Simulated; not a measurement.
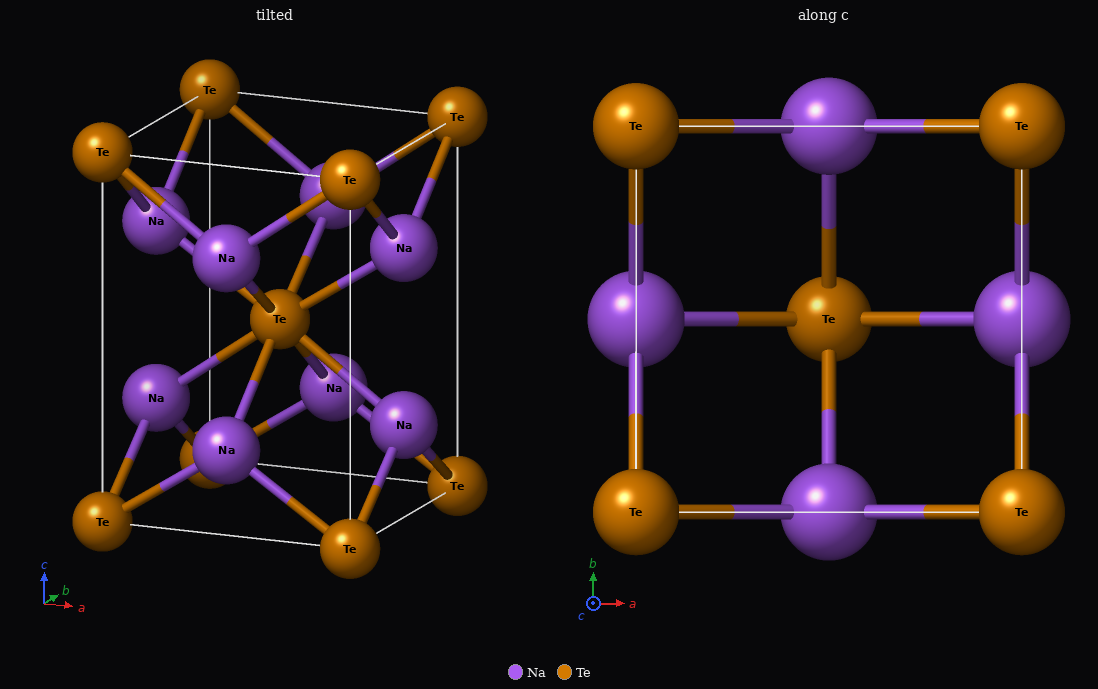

The figure gives a ball-and-stick picture of the atoms, viewed slightly off an axis and along the c axis. The wireframe shows the conventional unit cell.

The solid is Na₂Te. It belongs to space group Imm2 (No. 44) and has a body-centred orthorhombic lattice. In the cell are 4 Na, 2 Te, which makes 2 formula units. Na is surrounded by four Te in a tetrahedral arrangement. Each Te atom is coordinated by eight Na in a cubic arrangement. The bonds build a three-dimensional framework.

The structure was taken from a structure as deposited in the Crystallography Open Database. The cell was then strained or its atoms displaced on purpose. An electronic-structure calculation with the program was run on it.

Timing: the PBE single point behind this (3 atoms in its input) took 9 s of wall time on one thread (processor not recorded). The program was a development build.
